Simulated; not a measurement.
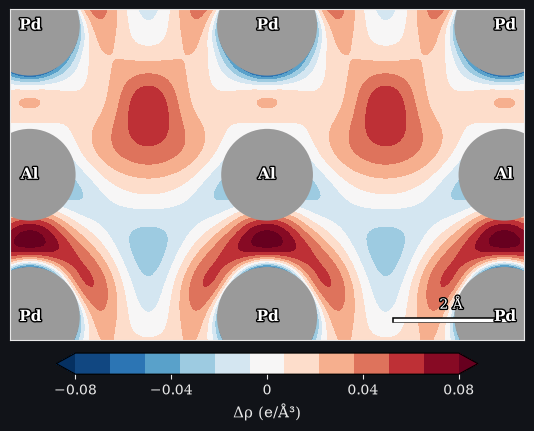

*Al₃Pd₂. Density of the crystal less the densities of its Al sublattice and of the rest (Pd), each computed alone with the atoms in place (the rest without spin, the Al sublattice without): a map on the (100) plane of the conventional cell, with grey discs over the atomic cores. Cores are masked to 0.8 Å (Al) and 0.9 Å (Pd).*

Space group P-3m1; the calculation finds a residual pressure of about 3 GPa at this fixed cell. The cell comes from a database of computed structures, not from a measurement.

All numbers below come from an electronic-structure code, DFT PBE, scalar-relativistic, plane waves, PAW.

In a PAW calculation such maps are meaningful between the atoms, not at the nuclei.

The calculation's input:

```
crystal:
  lattice:
    - [4.2121535368, 0.0, 0.0]
    - [-2.1060767684, 3.6478319675, 0.0]
    - [0.0, 0.0, 5.17238445]
  atoms:
    - { symbol: Al, position: [0.0, 0.0, 0.0] }
    - { symbol: Al, position: [0.33333333, 0.66666667, 0.64492892] }
    - { symbol: Al, position: [0.66666667, 0.33333333, 0.35507108] }
    - { symbol: Pd, position: [0.33333333, 0.66666667, 0.1568725] }
    - { symbol: Pd, position: [0.66666667, 0.33333333, 0.8431275] }
basis:
  ecutwfc: 500
  fft_grid_basis: typed
kpoints:
  mp_grid: { grid: [9, 9, 8] }
hamiltonian:
  xc: pbe
  pseudopotentials: { kind: paw }
scf:
  occupations: { method: gaussian, width: 0.05 }
output:
  forces: true
  stress: true
  eigenvalues: true
  bader: true
  write_density: true
  volumetric_format: npy
  elf: true
```

Command:

```sh
dft run input.yaml --threads 2 --pin off --max-ram 4096MiB --backend cpu --events-out ev --progress --plain --runs-dir out
```

The picture shows the conventional cell (a = 4.21 Å, b = 4.21 Å, c = 5.17 Å, α = 90.00°, β = 90.00°, γ = 120.00°).

Q: Which way does charge flow, and where does it go?

A: Over the whole cell, outside the masked cores, the largest gain, 0.09 e/Å³, lies 1.1 Å from an aluminium nucleus and 1.4 Å from a palladium one, and the largest loss lies at the edge of the masked core of Pd.
- About 0.4 e is rearranged for each Al atom.
- By Bader's partition Al carries +1.64 e, so it gives electrons to the rest. Among metals such charges hang on how the charge between the atoms is shared out.

Q: How much energy binds the Al sublattice to the rest, with both frozen?

A: E(crystal) − E(Al sublattice) − E(rest) is −3.2 eV for each Al atom (negative: bound). The references are the frozen sublattices, not the elements, so this isn't a formation energy. A moment in a sublattice run without spin would make it less negative.

Timing: 3 timed runs behind this (inputs of 2 to 5 atoms) took 16 to 60 s of wall time each, on 2 threads of Arm Neoverse N1. The hosts were shared, and the program was a development build.
